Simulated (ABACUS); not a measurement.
## Electronic-structure run of MoS$_{2}$

MoS$_{2}$ (P-3m1, 3 atoms in the cell), computed with Kohn-Sham DFT of a periodic cell, r2SCAN, SG15 ONCV 1.2 PBE, no spin polarisation (ABACUS 3.10.1).

The structure derives from a Materials Project entry. It belongs to a series of runs on one base structure; here: bands on the converged density.

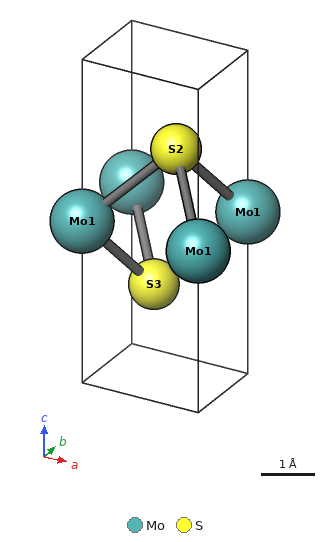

The structure (ball-and-stick view of the cell of the calculation, seen slightly off an axis; atoms are numbered from 1 in the order of the input).

## Input
```
INPUT_PARAMETERS
suffix              MoS2
calculation         nscf
basis_type          lcao
pseudo_dir          ./
orbital_dir         ./
symmetry            -1
dft_functional      MGGA_X_R2SCAN+MGGA_C_R2SCAN
ecutwfc             100.0
pseudo_rcut         10
nspin               1
nbands              23
ks_solver           genelpa
smearing_method     fd
smearing_sigma      0.00367493
scf_thr             1e-07
scf_nmax            100
mixing_type         broyden
mixing_beta         0.7
mixing_tau          1
init_chg            file
out_band            1
```

## File STRU
```
ATOMIC_SPECIES
Mo 95.9500 Mo_ONCV_PBE-1.2.upf
S 32.0600 S_ONCV_PBE-1.2.upf

NUMERICAL_ORBITAL
Mo_confined-atom_7au_3s2p2d1f.orb
S_confined-atom_7au_2s2p1d.orb

LATTICE_CONSTANT
1.8897261246

LATTICE_VECTORS
3.2274645616 0.0000000000 0.0000000000
-1.6137322808 2.7950663002 0.0000000000
0.0000000000 0.0000000000 6.3124734200

ATOMIC_POSITIONS
Direct

Mo
0.0
1
0.0000000000 0.0000000000 0.5000000000 1 1 1

S
0.0
2
0.6666666667 0.3333333333 0.7446806800 1 1 1
0.3333333333 0.6666666667 0.2553193200 1 1 1
```

## File KPT
```
K_POINTS
12
Line
0.00000000 0.00000000 0.00000000 10 // G
0.50000000 0.00000000 0.00000000 10 // M
0.33333333 0.33333333 0.00000000 10 // K
0.00000000 0.00000000 0.00000000 10 // G
0.00000000 0.00000000 0.50000000 10 // A
0.50000000 0.00000000 0.50000000 10 // L
0.33333333 0.33333333 0.50000000 10 // H
0.00000000 0.00000000 0.50000000 1 // A
0.50000000 0.00000000 0.50000000 10 // L
0.50000000 0.00000000 0.00000000 1 // M
0.33333333 0.33333333 0.00000000 10 // K
0.33333333 0.33333333 0.50000000 1 // H
```

Run as:
```bash
OMP_NUM_THREADS=1 mpirun -np 4 abacus > log
```

## Output
```
ABACUS v3.10.1

               Atomic-orbital Based Ab-initio Computation at UStc

 ------------------------------------------------------------------------------------

 READING GENERAL INFORMATION
                           global_out_dir = OUT.MoS2/
                           global_in_card = INPUT
                               pseudo_dir = ./
                              orbital_dir = ./
                                    DSIZE = 4
                                    GSIZE = 1

 READING UNITCELL INFORMATION
                                    ntype = 2
                  lattice constant (Bohr) = 1.88973
              lattice constant (Angstrom) = 1

 READING ATOM TYPE 1
                               atom label = Mo
                      L=0, number of zeta = 3
                      L=1, number of zeta = 2
                      L=2, number of zeta = 2
                      L=3, number of zeta = 1
             number of atom for this type = 1

 READING ATOM TYPE 2
                               atom label = S
                      L=0, number of zeta = 2
                      L=1, number of zeta = 2
                      L=2, number of zeta = 1
             number of atom for this type = 2

                        TOTAL ATOM NUMBER = 3
DIRECT COORDINATES
    atom                   x                   y                   z     mag                  vx                  vy                  vz
taud_Mo1            0.0000000000        0.0000000000        0.5000000000  0.0000        0.0000000000        0.0000000000        0.0000000000
taud_S1            0.6666666667        0.3333333333        0.7446806800  0.0000        0.0000000000        0.0000000000        0.0000000000
taud_S2            0.3333333333        0.6666666667        0.2553193200  0.0000        0.0000000000        0.0000000000        0.0000000000

                          Volume (Bohr^3) = 384.282
                             Volume (A^3) = 56.9446

 Lattice vectors: (Cartesian coordinate: in unit of a_0)
             +3.22746                  +0                  +0
             -1.61373            +2.79507                  +0
                   +0                  +0            +6.31247
 Reciprocal vectors: (Cartesian coordinate: in unit of 2 pi/a_0)
            +0.309841           +0.178887                  -0
                   -0           +0.357773                  -0
                   +0                  -0           +0.158417
 The esolver type has been set to : ksdft_lcao

                PAO radial cut off (Bohr) = 10

 Read in pseudopotential file is Mo_ONCV_PBE-1.2.upf
                     pseudopotential type = NC
          exchange-correlation functional = PBE
                 nonlocal core correction = 0
                        valence electrons = 14
                                     lmax = 2
                           number of zeta = 0
                     number of projectors = 6
                           L of projector = 0
                           L of projector = 0
                           L of projector = 1
                           L of projector = 1
                           L of projector = 2
                           L of projector = 2
 XC functional updated to : MGGA_X_R2SCAN+MGGA_C_R2SCAN
          exchange-correlation functional = MGGA_X_R2SCAN+MGGA_C_R2SCAN
                PAO radial cut off (Bohr) = 10

 Read in pseudopotential file is S_ONCV_PBE-1.2.upf
                     pseudopotential type = NC
          exchange-correlation functional = PBE
                 nonlocal core correction = 0
                        valence electrons = 6
                                     lmax = 1
                           number of zeta = 0
                     number of projectors = 4
                           L of projector = 0
                           L of projector = 0
                           L of projector = 1
                           L of projector = 1
 XC functional updated to : MGGA_X_R2SCAN+MGGA_C_R2SCAN
          exchange-correlation functional = MGGA_X_R2SCAN+MGGA_C_R2SCAN
     initial pseudo atomic orbital number = 0

 SETUP THE ELECTRONS NUMBER
            electron number of element Mo = 14
      total electron number of element Mo = 14
             electron number of element S = 6
       total electron number of element S = 12
            AUTOSET number of electrons:  = 26
                           occupied bands = 13
                                   NLOCAL = 52
                                   NBANDS = 23
                                   NBANDS = 23
                                   NLOCAL = 52

%%%%%%%%%%%%%%%%%%%%%%%%%%%%%%%%%%%%%%%%%%%%%%%%%%%%%%%%%%%%%%%%%%%%%%%%%%%%%%%%%%%%%%%%%%%%%%%%%%%%%%%%%%
 Warning: the number of valence electrons in pseudopotential > 6 for Mo: [Kr] 4d5 5s1
 Pseudopotentials with additional electrons can yield (more) accurate outcomes, but may be less efficient.
 If you're confident that your chosen pseudopotential is appropriate, you can safely ignore this warning.
%%%%%%%%%%%%%%%%%%%%%%%%%%%%%%%%%%%%%%%%%%%%%%%%%%%%%%%%%%%%%%%%%%%%%%%%%%%%%%%%%%%%%%%%%%%%%%%%%%%%%%%%%%

 SETUP THE PLANE WAVE BASIS
 energy cutoff for charge/potential (unit:Ry) = 400
            fft grid for charge/potential = [ 40, 40, 75 ]
                        fft grid division = [ 5, 5, 5 ]
        big fft grid for charge/potential = [ 8, 8, 15 ]
                                     nbxx = 256
                                     nrxx = 32000

 SETUP PLANE WAVES FOR CHARGE/POTENTIAL
                    number of plane waves = 52029
                         number of sticks = 1027

 PARALLEL PW FOR CHARGE/POTENTIAL
     PROC   COLUMNS(POT)             PW
        1            257          13009
        2            256          13002
        3            257          13009
        4            257          13009
 --------------- sum -------------------
        4           1027          52029
                            number of |g| = 2233
                                  max |g| = 36.1742
                                  min |g| = 0.128002

----------- Double Check Mixing Parameters Begin ------------
mixing_type: broyden
mixing_beta: 0.7
mixing_gg0: 1
mixing_gg0_min: 0.1
mixing_ndim: 8
----------- Double Check Mixing Parameters End ------------

 SETUP K-POINTS
                                    nspin = 1
                                   nkstot = 93
K-POINTS DIRECT COORDINATES
 KPOINTS    DIRECT_X    DIRECT_Y    DIRECT_Z  WEIGHT
       1  0.00000000  0.00000000  0.00000000  1.0000
       2  0.05000000  0.00000000  0.00000000  1.0000
       3  0.10000000  0.00000000  0.00000000  1.0000
       4  0.15000000  0.00000000  0.00000000  1.0000
       5  0.20000000  0.00000000  0.00000000  1.0000
       6  0.25000000  0.00000000  0.00000000  1.0000
       7  0.30000000  0.00000000  0.00000000  1.0000
       8  0.35000000  0.00000000  0.00000000  1.0000
       9  0.40000000  0.00000000  0.00000000  1.0000
      10  0.45000000  0.00000000  0.00000000  1.0000
      11  0.50000000  0.00000000  0.00000000  1.0000
      12  0.48333333  0.03333333  0.00000000  1.0000
      13  0.46666667  0.06666667  0.00000000  1.0000
      14  0.45000000  0.10000000  0.00000000  1.0000
      15  0.43333333  0.13333333  0.00000000  1.0000
      16  0.41666666  0.16666666  0.00000000  1.0000
      17  0.40000000  0.20000000  0.00000000  1.0000
      18  0.38333333  0.23333333  0.00000000  1.0000
      19  0.36666666  0.26666666  0.00000000  1.0000
      20  0.35000000  0.30000000  0.00000000  1.0000
      21  0.33333333  0.33333333  0.00000000  1.0000
      22  0.30000000  0.30000000  0.00000000  1.0000
      23  0.26666666  0.26666666  0.00000000  1.0000
      24  0.23333333  0.23333333  0.00000000  1.0000
      25  0.20000000  0.20000000  0.00000000  1.0000
      26  0.16666666  0.16666666  0.00000000  1.0000
      27  0.13333333  0.13333333  0.00000000  1.0000
      28  0.10000000  0.10000000  0.00000000  1.0000
      29  0.06666667  0.06666667  0.00000000  1.0000
      30  0.03333333  0.03333333  0.00000000  1.0000
[... 63 further k points ...]

           k-point number in this process = 93
       minimum distributed K point number = 93

[... K-POINTS CARTESIAN COORDINATES: 93 rows ...]

[... K-POINTS DIRECT COORDINATES: 93 rows ...]

 SETUP PLANE WAVES FOR WAVE FUNCTIONS
     energy cutoff for wavefunc (unit:Ry) = 100
              fft grid for wave functions = [ 40, 40, 75 ]
                    number of plane waves = 8081
                         number of sticks = 301

 PARALLEL PW FOR WAVE FUNCTIONS
     PROC   COLUMNS(POT)             PW
        1             75           2021
        2             75           2021
        3             75           2019
        4             76           2020
 --------------- sum -------------------
        4            301           8081

 SET NONLOCAL PSEUDOPOTENTIAL PROJECTORS
 SET NONLOCAL PSEUDOPOTENTIAL PROJECTORS
 max number of nonlocal projetors among all species is 6

 -------------------------------------------
 NONSELF-CONSISTENT
 -------------------------------------------

 SETUP SEARCHING RADIUS FOR PROGRAM TO SEARCH ADJACENT ATOMS
                  longest orb rcut (Bohr) = 7
   longest nonlocal projector rcut (Bohr) = 2.64
                     search radius (Bohr) = 19.3
              searching radius is (Bohr)) = 19.3
         searching radius unit is (Bohr)) = 1.89
                         PeriodicBoundary = 1
                        Radius(unit:lat0) = 10.2
                                   glayer = [ 5, 5, 3 ]
                             glayer_minus = [ 4, 4, 2 ]

Find the coordinate range of the input atom(unit:lat0).
                                  min_tau = [ -19.4, -11.2, -11 ]
                                  max_tau = [ 21, 13, 17.3 ]
                                BoxNumber = [ 9, 9, 5 ]

 SETUP EXTENDED REAL SPACE GRID FOR GRID INTEGRATION
                          real space grid = [ 40, 40, 75 ]
                 big cell numbers in grid = [ 8, 8, 15 ]
             meshcell numbers in big cell = [ 5, 5, 5 ]
                        extended fft grid = [ 11, 11, 9 ]
                dimension of extened grid = [ 31, 31, 34 ]
                            UnitCellTotal = 75
              Atom number in sub-FFT-grid = 3
    Local orbitals number in sub-FFT-grid = 52
                                ParaV.nnr = 22818
                                 init_chg = file
 try to read charge from file
 Read in the charge density: OUT.MoS2//MoS2-CHARGE-DENSITY.restart
 try to read kinetic energy density from file
 Read in the kinetic energy density: OUT.MoS2//MoS2-TAU-DENSITY.restart

 LCAO ALGORITHM --------------- ION=   1  ELEC=   1--------------------------------
[... levels at 93 k points of this process ...]

 Density error is 0.00000000000
----------------------------------------------------------
     Energy           Rydberg                 eV
----------------------------------------------------------
 E_KohnSham     -178.1516905738      -2423.8781001371
 E_KS(sigma->0) -178.1512867700      -2423.8726061045
 E_Harris       -178.1516905738      -2423.8781001371
 E_band         -14.6650747783       -199.5285785816
 E_one_elec     -97.4876294113       -1326.3872445060
 E_Hartree      58.2172818912        792.0867557931
 E_xc           -24.7164581174       -336.2846647744
 E_Ewald        -114.1640773288      -1553.2819585845
 E_entropy(-TS) -0.0008076076        -0.0109880653
 E_descf        0.0000000000         0.0000000000
 E_exx          0.0000000000         0.0000000000
 E_Fermi        0.7285070705         9.9118471919
----------------------------------------------------------

 charge density convergence is achieved
 final etot is -2423.8781001 eV
 EFERMI = 9.9118471919 eV

 STATE ENERGY(eV) AND OCCUPATIONS    NSPIN == 1
 1/93 kpoint (Cartesian) = 0.0000 0.0000 0.0000 (1633 pws)
       1       -54.1859      0.0215054
       2       -27.2071      0.0215054
       3       -27.2071      0.0215054
       4       -27.2032      0.0215054
       5       -5.58359      0.0215054
       6       -4.07053      0.0215054
       7        3.10687      0.0215054
       8        5.83044      0.0215054
       9        5.83044      0.0215054
      10        8.07433      0.0215054
      11        9.09147      0.0215054
      12        9.16139      0.0215054
      13        9.16139      0.0215054
      14        9.68685      0.0212691
      15        9.68685      0.0212691
      16        13.5139    1.11047e-33
      17        13.5139    1.11047e-33
      18        16.8885    5.42273e-63
      19        17.0766    1.26001e-64
      20        20.3469        0.00000
      21        20.3469        0.00000
      22        21.2746        0.00000
      23        23.9100        0.00000

 2/93 kpoint (Cartesian) = 0.015492 0.0089443 0.0000 (1627 pws)
       1       -54.1851      0.0215054
       2       -27.2156      0.0215054
       3       -27.2090      0.0215054
       4       -27.2016      0.0215054
       5       -5.54414      0.0215054
       6       -4.06319      0.0215054
       7        3.15739      0.0215054
       8        5.72367      0.0215054
       9        5.85369      0.0215054
      10        8.14580      0.0215054
      11        8.81333      0.0215054
      12        8.92479      0.0215054
      13        9.10140      0.0215054
      14        9.85885      0.0159715
      15        9.91736      0.0101607
      16        13.3971    1.14715e-32
      17        13.4935    1.66837e-33
      18        17.1029    7.43985e-65
      19        17.2093    8.87236e-66
      20        20.2628        0.00000
      21        20.4859        0.00000
      22        21.3543        0.00000
      23        23.3834        0.00000

 3/93 kpoint (Cartesian) = 0.030984 0.017889 0.0000 (1629 pws)
       1       -54.1828      0.0215054
       2       -27.2404      0.0215054
       3       -27.2147      0.0215054
       4       -27.1968      0.0215054
       5       -5.42786      0.0215054
       6       -4.04142      0.0215054
       7        3.30584      0.0215054
       8        5.46792      0.0215054
       9        5.91676      0.0215054
      10        8.07143      0.0215054
      11        8.37827      0.0215054
      12        8.56263      0.0215054
      13        9.08064      0.0215054
      14        10.0704    0.000865615
      15        10.2588    2.08020e-05
      16        13.1574    1.38673e-30
      17        13.4509    3.91743e-33
      18        17.5536    9.06233e-69
      19        17.6315    1.90673e-69
      20        20.1073        0.00000
      21        20.8862        0.00000
      22        21.4131        0.00000
      23        22.5912        0.00000

 4/93 kpoint (Cartesian) = 0.046476 0.026833 0.0000 (1628 pws)
       1       -54.1791      0.0215054
       2       -27.2788      0.0215054
       3       -27.2236      0.0215054
       4       -27.1893      0.0215054
       5       -5.24114      0.0215054
       6       -4.00617      0.0215054
       7        3.54135      0.0215054
       8        5.17240      0.0215054
       9        5.99861      0.0215054
      10        7.31521      0.0215054
      11        8.24109      0.0215054
      12        8.42512      0.0215054
      13        9.01424      0.0215054
      14        10.2521    2.38216e-05
      15        10.5442    6.92330e-08
      16        12.9996    3.25331e-29
      17        13.4276    6.23312e-33
      18        17.9754    1.96595e-72
      19        18.2171    1.56433e-74
      20        20.0254        0.00000
      21        20.9203        0.00000
      22        21.5036        0.00000
      23        22.3893        0.00000

 5/93 kpoint (Cartesian) = 0.061968 0.035777 0.0000 (1622 pws)
       1       -54.1746      0.0215054
       2       -27.3269      0.0215054
       3       -27.2347      0.0215054
       4       -27.1796      0.0215054
       5       -4.99552      0.0215054
       6       -3.95883      0.0215054
       7        3.83746      0.0215054
       8        4.92087      0.0215054
       9        6.06385      0.0215054
      10        6.47248      0.0215054
      11        8.01210      0.0215054
      12        8.34106      0.0215054
      13        8.87752      0.0215054
      14        10.4450    5.02961e-07
      15        10.7381    1.43191e-09
      16        13.0647    8.86204e-30
      17        13.4585    3.36350e-33
      18        18.2884    3.75446e-75
      19        18.5344    2.74021e-77
      20        19.7980    2.90069e-88
      21        20.5007        0.00000
      22        21.9822        0.00000
      23        22.2554        0.00000

 6/93 kpoint (Cartesian) = 0.077460 0.044722 0.0000 (1622 pws)
       1       -54.1695      0.0215054
       2       -27.3797      0.0215054
       3       -27.2471      0.0215054
       4       -27.1688      0.0215054
       5       -4.71007      0.0215054
       6       -3.89883      0.0215054
       7        4.11821      0.0215054
       8        4.79982      0.0215054
       9        5.64542      0.0215054
      10        6.07492      0.0215054
      11        7.90685      0.0215054
      12        8.03621      0.0215054
      13        8.72869      0.0215054
      14        10.6855    4.09821e-09
      15        10.8491    1.55549e-10
      16        13.3474    3.09988e-32
      17        13.5458    5.87209e-34
      18        18.3399    1.34153e-75
      19        18.3902    4.90057e-76
      20        19.1015    3.25336e-82
      21        20.9682        0.00000
      22        21.6378        0.00000
      23        22.2848        0.00000

[... levels at 87 further k points ...]

 --------------------------------------------
 !FINAL_ETOT_IS -2423.878100137129 eV
 --------------------------------------------

 Output bands in file: OUT.MoS2/BANDS_1.dat
```

## Summary

- outcome: converged
- space group (tolerance 0.01 Å): P-3m1 (164)
- electrons treated: 26
- Fermi energy of the self-consistent step: 10.257 eV
- hardware: 4 threads of Intel Xeon (Granite Rapids), 16 GiB of memory available, shared host
- wall time: 1.3 s (CPU time 4.8 s)
- peak memory: 0.4 GiB

Points of doubt noted for this run: home made orbitals.
